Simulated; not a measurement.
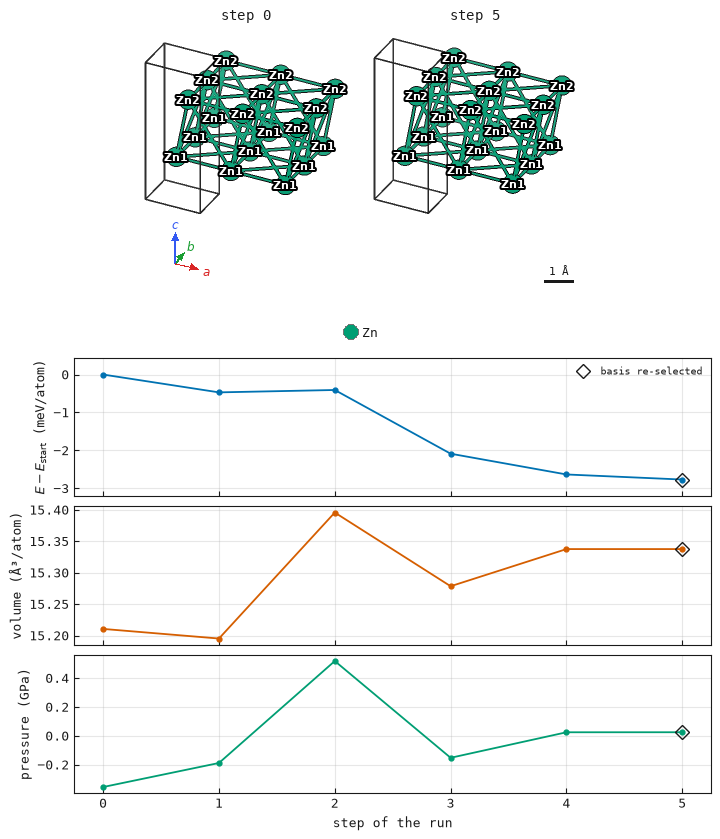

First and last geometry of a relaxation of a crystal of Zn (set up in P6_3/mmc), with the history of the run. A ball-and-stick model of the cell of the calculation, repeated 3 × 3 × 1 with one cell outlined, seen slightly off an axis.

Computed with DFT PBE, scalar-relativistic, plane waves, PAW. Settings: plane-wave cutoff 420 eV; k-point mesh 18 × 18 × 8; occupations gaussian; smearing width 0.1 eV; no spin polarisation; cell and atoms relaxed; force threshold 0.005 eV/Å; at most 80 steps.

What do the curves and the structures tell?

It converged. The energy falls by 2.8 meV per atom in 4 accepted moves (5 points after the start). All forces vanish by symmetry, so only the cell relaxes. Pressure: −0.35 GPa at the start and 0.02 GPa at the end. At 1 point the geometry stayed and the basis and grid were re-selected for the new cell (energy shift of 0.1 meV per atom at most each time). No atom moves by more than 0.005 Å relative to the cell. The drawn cell changes as follows: a = b 2.665 → 2.632 Å (−1.2 %), c 4.947 → 5.112 Å (+3.3 %); the volume changes by +0.8 %. Some distances before and after: Zn1–Zn2 2.913 → 2.974 Å, Zn1–Zn1 2.665 → 2.632 Å. The space group stays P6_3/mmc (No. 194). Cost: 9.6 s on 4 threads of Intel(R) Xeon(R) Platinum 8488C (Sapphire Rapids), on a shared host, peak memory 0.46 GiB.
